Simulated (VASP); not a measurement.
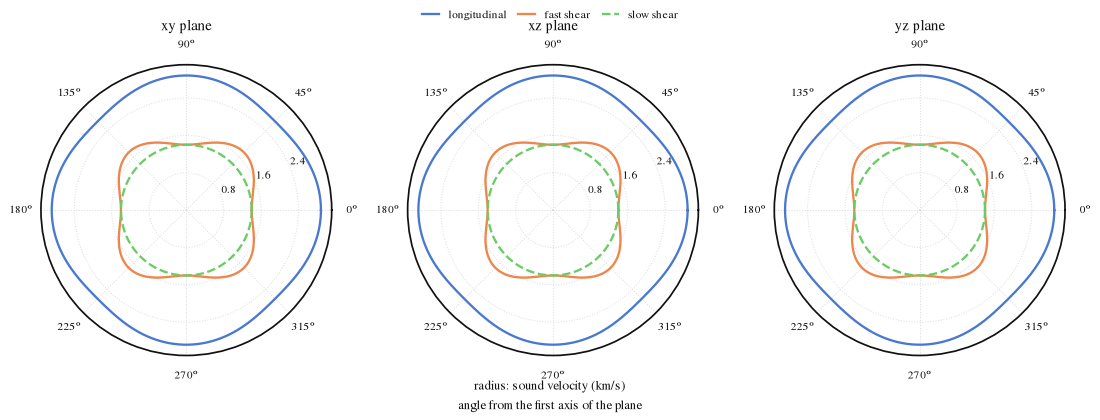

Computed with VASP 6.6.1: plane-wave DFT, no spin polarisation; elastic constants in Voigt order on the axes of the given cell. Level: PBE.

- k mesh: 8×8×8
- occupations: Gaussian
- smearing width: 0.03 eV
- potentials: VASP PAW PBE potentials, recommended
- wave cutoff: 600 eV
- read at: relaxed cell

Starting cell:
```
CELL_PARAMETERS angstrom
0.00000 3.26494 3.26494
3.26494 0.00000 3.26494
3.26494 3.26494 0.00000
ATOMIC_POSITIONS crystal
Na 0.00000 0.00000 0.00000
I 0.50000 0.50000 0.50000
```

Figure. Sound velocities against the direction of travel in the xy, xz and yz planes, from the elastic constants and the density for NaI, space group Fm-3m (No. 225).

The cell shown is the relaxed one, at which the result was read.

Along x the longitudinal wave runs at 2.88 km/s and the transverse ones at 1.40 and 1.40 km/s, the same along y and z; along x + y they run at 2.69, 1.75 and 1.40 km/s (density 3.58 g/cm³). Over all directions E runs from 18.2 to 26.4 GPa, a ratio of 1.45. E is 26.4 GPa along x, y and z alike, and 18.2 GPa along the body diagonal x + y + z. The Hill averages are K = 15.2 GPa and G = 8.4 GPa; K/G = 1.81.

The PBE elastic-constant run behind this (2 atoms in its input) took 11 min on one MPI rank of Intel Xeon 6975P-C (Granite Rapids). Launch command: `mpirun -np 1 vasp_std > vasp.out`. The host was shared, so the time is rough.
